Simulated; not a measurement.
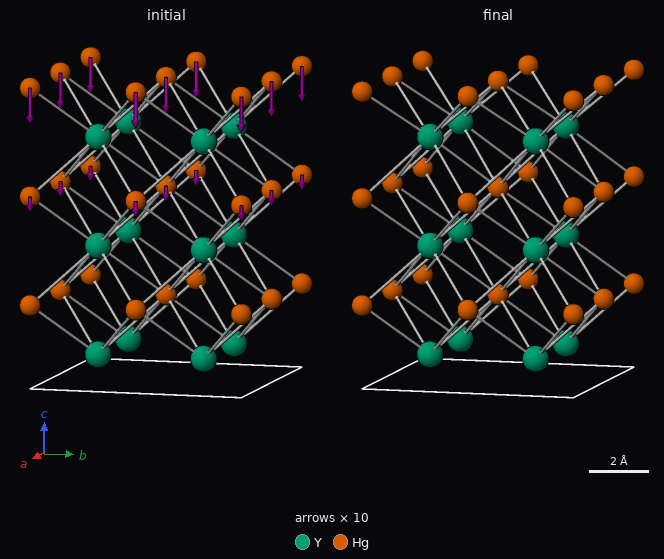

The structure of a slab of composition YHg (cut from the Pm-3m phase) before (left) and after (right) a constrained relaxation, at one scale. The purple arrows give the displacements, magnified 10 times.

A ball-and-stick model of the 2 × 2 repeat of the cell, outlined in the plane, without the vacuum, seen slightly off an axis.

Case: clean slab, lower half held. The slab is the (1 0 0) face of YHg. 3 atoms are held fixed.

The calculation used DFT PBE, scalar-relativistic, plane waves, PAW.

The input:
```yaml
crystal:
  lattice:
    - [3.727412208, 0.0, 0.0]
    - [0.0, 3.727412208, 0.0]
    - [0.0, 0.0, 26.3185305201]
  atoms:
    - { symbol: "Y", position: [0.5, 0.5, 0.3229663599] }
    - { symbol: Hg, position: [0.0, 0.0, 0.3937798159] }
    - { symbol: "Y", position: [0.5, 0.5, 0.464593272] }
    - { symbol: Hg, position: [0.0, 0.0, 0.535406728] }
    - { symbol: "Y", position: [0.5, 0.5, 0.6062201841] }
    - { symbol: Hg, position: [0.0, 0.0, 0.6770336401] }
basis:
  ecutwfc: 420
kpoints:
  mp_grid: { grid: [8, 8, 1] }
hamiltonian:
  xc: pbe
scf:
  occupations: { method: gaussian, width: 0.1 }
output:
  forces: true
  eigenvalues: true
relax:
  adjacent_minimum: "off"
  f_tol: 0.03
  max_steps: 70
  constraints: [{ sites: [0, 1, 2] }]
efield:
  axis: 3
  dipole_correction: true
  ramp_width: 0.04
```

Launched with:
```bash
dft run input.yaml --threads 1 --pin off --max-ram 3072MiB --backend cpu --events-out ev --progress --plain --runs-dir out
```

Q: Summarise the run.

A: The energy falls by 15.4 meV per cell of the calculation in 2 geometry steps. Largest force component left free by the constraints: 0.25 eV/Å at the start, 0.016 eV/Å at the end. The largest move is that of Hg6, 0.13 Å along the normal (−c). Largest moves by element: Hg 0.13 Å, Y 0.01 Å. The cell doesn't change. Among the contacts that change: Y5–Hg6 3.228 → 3.154 Å, Hg4–Y5 3.228 → 3.265 Å, Y3–Hg4 3.228 → 3.196 Å. Bond angles that change, for instance: Y5–Hg6–Y5 109.5° → 113.4°.

A run of the PBE relaxation behind this (6 atoms in its input) took 54 s of wall time on one thread (processor not recorded). The program was a development build.
